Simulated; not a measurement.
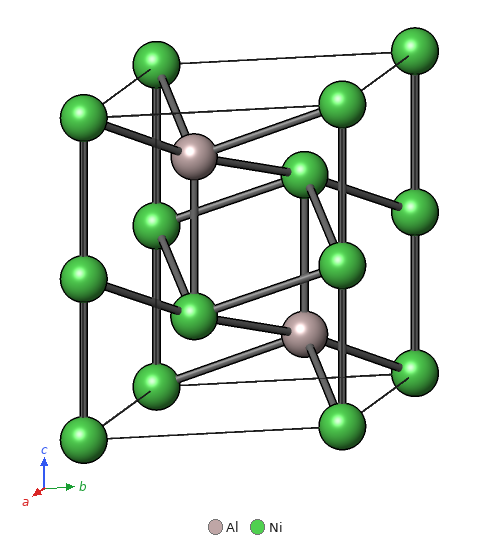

Crystal structure, ball-and-stick style, seen slightly off an axis. One conventional unit cell is framed, with atoms on its boundary repeated.

Its composition is AlNi2. The symmetry is that of P-3m1 (No. 164), on a primitive hexagonal lattice. Cell content 2 Al, 4 Ni; Z = 2. The numbers of neighbours within bonding distance are Al 8 and Ni 8.

Its origin is a structure listed in the Materials Project. Earlier steps of the study may have refined or changed the cell and positions. A calculation with the program used it as input.

Timing: the r2SCAN single point behind this took 2.4 min of wall time on one thread of Intel Xeon at 2.5 GHz (Skylake/Cascade Lake). Shared host; development build.
